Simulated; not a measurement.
```yaml
crystal:
  lattice:
    - [8.30977, 0.00000, -0.03371]
    - [0.00000, 4.97110, 0.00000]
    - [-2.47817, 0.00000, 5.60358]
  atoms:
    - { symbol: Li, position: [0.19711, 0.44775, 0.33695] }
    - { symbol: Li, position: [0.69711, 0.94775, 0.33695] }
    - { symbol: Li, position: [0.30289, 0.94775, 0.16305] }
    - { symbol: Li, position: [0.80289, 0.44775, 0.16305] }
    - { symbol: Li, position: [0.30289, 0.05225, 0.66305] }
    - { symbol: Li, position: [0.80289, 0.55225, 0.66305] }
    - { symbol: Li, position: [0.19711, 0.55225, 0.83695] }
    - { symbol: Li, position: [0.69711, 0.05225, 0.83695] }
    - { symbol: C, position: [0.00000, 0.06586, 0.75000] }
    - { symbol: C, position: [0.50000, 0.56586, 0.75000] }
    - { symbol: C, position: [0.00000, 0.93414, 0.25000] }
    - { symbol: C, position: [0.50000, 0.43414, 0.25000] }
    - { symbol: O, position: [0.00000, 0.32189, 0.75000] }
    - { symbol: O, position: [0.50000, 0.82189, 0.75000] }
    - { symbol: O, position: [0.00000, 0.67811, 0.25000] }
    - { symbol: O, position: [0.50000, 0.17811, 0.25000] }
    - { symbol: O, position: [0.14677, 0.93522, 0.81366] }
    - { symbol: O, position: [0.64677, 0.43522, 0.81366] }
    - { symbol: O, position: [0.35323, 0.43522, 0.68634] }
    - { symbol: O, position: [0.85323, 0.93522, 0.68634] }
    - { symbol: O, position: [0.35323, 0.56478, 0.18634] }
    - { symbol: O, position: [0.85323, 0.06478, 0.18634] }
    - { symbol: O, position: [0.14677, 0.06478, 0.31366] }
    - { symbol: O, position: [0.64677, 0.56478, 0.31366] }
```

Space group C2/c; a cell that goes back to a database of computed crystals (as listed there, or changed since), not necessarily the ambient phase; started from the database structure prototype, which need not be the ambient phase.

Method: DFT, r2SCAN, plane waves, PAW.

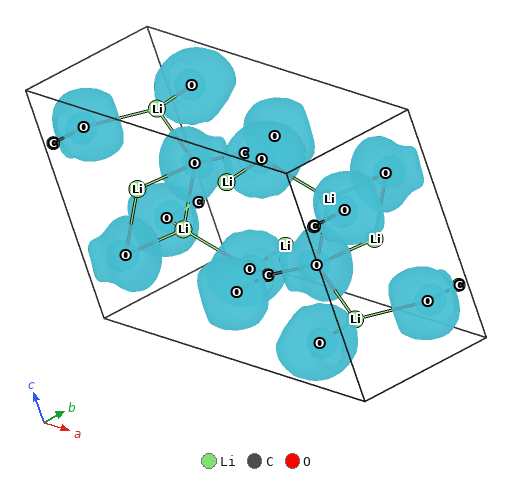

Li$_{2}$CO$_{3}$. Isosurface of the ELF at 0.7 (cyan), seen at an oblique angle. Only the valence region is drawn (cores and ρ < 0.01 e/Å³ removed). Sticks mark near contacts.

Core electrons are frozen (PAW), and the valence fields are smoothed inside the atomic spheres.

### Where are the electrons localised?

At this value the surface marks out twelve regions on O in which the atom's valence shell and bonds are merged, counted in one cell of 24 atoms. Regions shared between cells count once. Along the contacts the grid gives the following. C–O (1.27 Å): the ELF peaks at about 0.85 between the atoms (inside overlapping PAW spheres, so only a guide); a shared but strongly polarised pair. Li–O (1.89 Å): the ELF peaks at about 0.90 in the valence shell of O, 0.8 Å from its nucleus, and falls to about 0 next to Li; a largely ionic contact.

Time and hardware: the r2SCAN relaxation behind this (12 atoms in its input) took 16 s of wall time on one NVIDIA H100 GPU, with 2 threads of AMD EPYC 7R13 (Zen 3). The host was shared, and the program was a development build.
